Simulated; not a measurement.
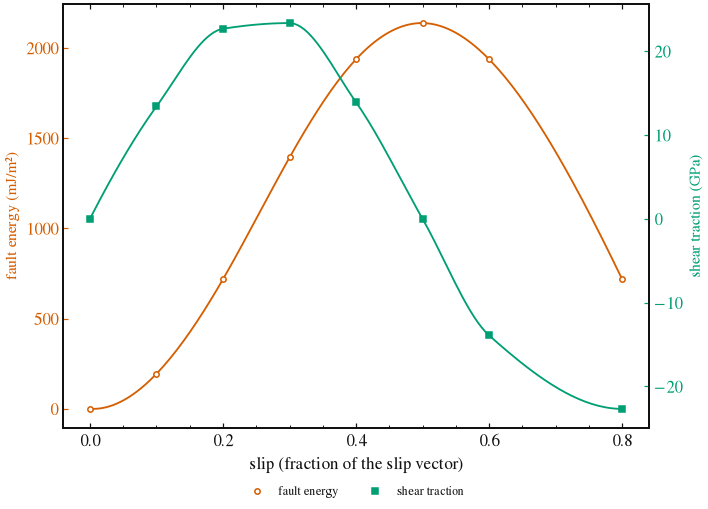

The figure shows the fault energy and shear traction against slip for TiAl, space group P4/mmm (No. 123).

The given structure:
```xyz
6
Lattice="-2.8221 0.0000 0.0000 0.0000 -2.8221 0.0000 0.0000 0.0000 12.2303" Properties=species:S:1:pos:R:3 pbc="T T T"
Ti    0.0000   -2.8221   11.2109
Ti    0.0000   -2.8221    3.0574
Ti    0.0000   -2.8221    7.1341
Al   -1.4110   -1.4110    1.0190
Al   -1.4110   -1.4110    5.0958
Al   -1.4110   -1.4110    9.1725
```

Method: rigid slide of a crystal across a plane by tilting cell vector c, one fault a cell, unrelaxed, by plane-wave density functional theory with PAW datasets, free energies less that of the undisturbed cell; scalar-relativistic. Level: PBE, no spin polarisation.

| setting | value |
| --- | --- |
| wave cutoff | 420 eV |
| k mesh | 21×21×5 |
| occupations | Gaussian |
| smearing width | 0.15 eV |
| k shift | (0, 0, 0) (mesh steps) |
| start | relaxed |
| height of the cut | 0 (fraction of cell vector c) |
| slip vector | (1, 0) (multiples of cell vectors a and b) |

The points at slip 0.6 and 0.8 follow from computed ones by symmetry.

### How high is the barrier to slip, and is there a metastable fault?

The highest fault energy among the points, a lower bound to the barrier to rigid slip along this vector, is 2140 mJ/m² at slip 0.5; no local minimum, hence no metastable fault, shows among the points.

### Read off the course of the shear traction.

It goes from 0.00 GPa at slip 0.0 to −22.68 GPa at 0.8, not monotonically, with a high of 23.36 GPa at 0.3.

Run times: 6 of the runs behind this (PBE single point; inputs of 6 atoms) took 21 to 75 s of wall time each (median 73 s), on 2 threads of Arm Neoverse V1. Launch command: `dft run input.yaml --threads 2 --pin off --max-ram 5120MiB --backend cpu --events-out ev --progress --plain --runs-dir out`. The hosts were shared, and the program was a development build.
